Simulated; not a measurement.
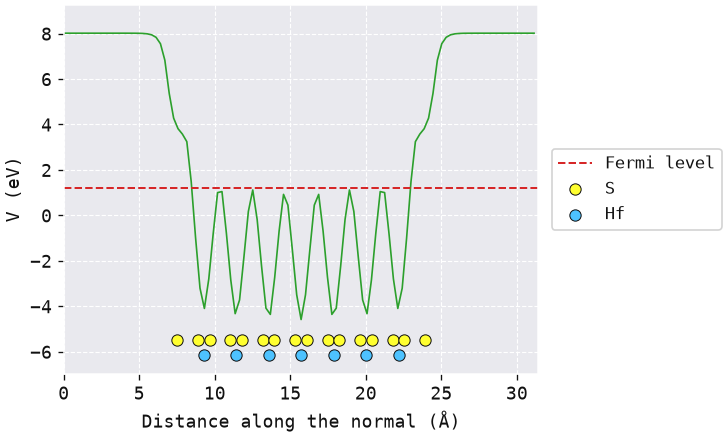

Plane-averaged electrostatic potential energy of an electron across the slab; circles at the bottom mark the heights of the atoms.

Calculation on a (102) slab cut from HfS₂ (P-3m1), of composition Hf₇S₁₆ (not the bulk's), ended by S planes, 23 atoms in the cell, repeats removed: −2; a = 3.59 Å, b = 8.61 Å, c = 31.43 Å, α = 90.00°, β = 90.00°, γ = 90.00°.

Level of theory: DFT PBEsol, scalar-relativistic, plane waves, PAW, no spin polarisation, 7×3×1 k mesh, 420 eV cutoff.

Q: Read off the work function of each face.

A: The work function is 6.80 eV, the same on both faces. The two vacuum levels agree, so the slab has no net dipole along its normal.

Q: How thick are slab and vacuum?

A: The outermost atoms are 16.4 Å apart, which leaves 15.0 Å of vacuum in a cell 31.4 Å high.

The atoms aren't at rest in this cell (largest force 1.3 eV/Å), so the relaxed material can differ. Spin-orbit coupling is left out, which matters for Hf.

Cost: the PBEsol single point behind this (23 atoms in its input) needed 43 s of wall time on 2 threads of AMD EPYC 9R45 (Zen 5), with a peak memory of 2.4 GiB. The host was shared, so the time is rough. The program was a development build.
